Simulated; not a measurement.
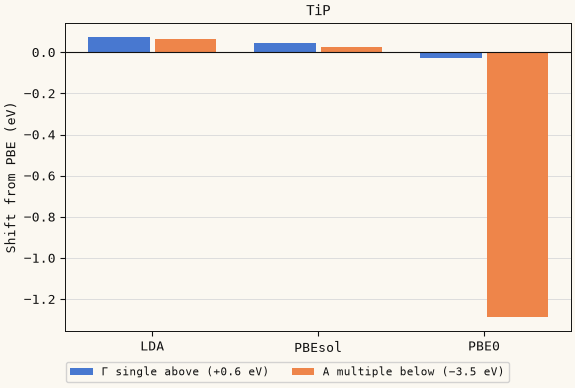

Levels near the Fermi level of TiP, space group P6_3/mmc, 4 atoms in the cell (a = 4.234 Å, c = 4.871 Å (hexagonal axes)), a metal, by four methods on one cell, as shifts from PBE. Each level is counted from the Fermi level of its run and named by k point, degeneracy (spin aside) and side; the legend gives its PBE energy.

Q: Which method departs most from PBE, and how?

A: PBE0: it moves Γ single above by −0.03 eV and A multiple below by −1.29 eV. Exact exchange pushes filled levels down from the Fermi level and so widens the occupied bands. At these levels the other methods stay within 0.07 eV of PBE.

| method | Γ single above (eV) | A multiple below (eV) |
| --- | --- | --- |
| LDA | 0.67 | −3.39 |
| PBE | 0.60 | −3.45 |
| PBEsol | 0.65 | −3.43 |
| PBE0 | 0.57 | −4.74 |

Settings. LDA: built-in PAW, 7×7×6 k mesh, 420 eV cutoff, Fermi-Dirac smearing of 0.05 eV. PBE: built-in PAW, 7×7×6 k mesh, 420 eV cutoff, Fermi-Dirac smearing of 0.05 eV. PBEsol: built-in PAW, 7×7×6 k mesh in the self-consistent step, 420 eV cutoff, Fermi-Dirac smearing of 0.05 eV. PBE0: built-in PAW, 6×6×4 k mesh, 420 eV cutoff, Fermi-Dirac smearing of 0.05 eV. No run carries moments or holds spin-orbit coupling.

The cell comes from a database of computed structures, and whether it is the stable form of this composition wasn't checked. LDA, PBEsol and PBE0: the PAW data sets were made with another functional. PBE0: the k mesh is thin for exact exchange. PBE0: unscreened exact exchange wrongly thins out the states at the Fermi level of a metal. The meshes or smearings differ, which moves the Fermi levels.

Run times: 4 timed runs behind this (inputs of 4 atoms) needed 1.6 to 43 s of wall time each, on 2 threads of various AMD EPYC, Arm Neoverse and Intel Xeon processors, plus one NVIDIA H100 GPU for one of the runs. For example: PBE single point, 1.6 s on 2 threads; LDA band structure, 6.5 s on 2 threads; PBE0 single point, 43 s on one NVIDIA H100 GPU, with 2 threads. The times give a sense of scale, and aren't a controlled comparison. The hosts were shared, so the times are rough. The program was a development build.
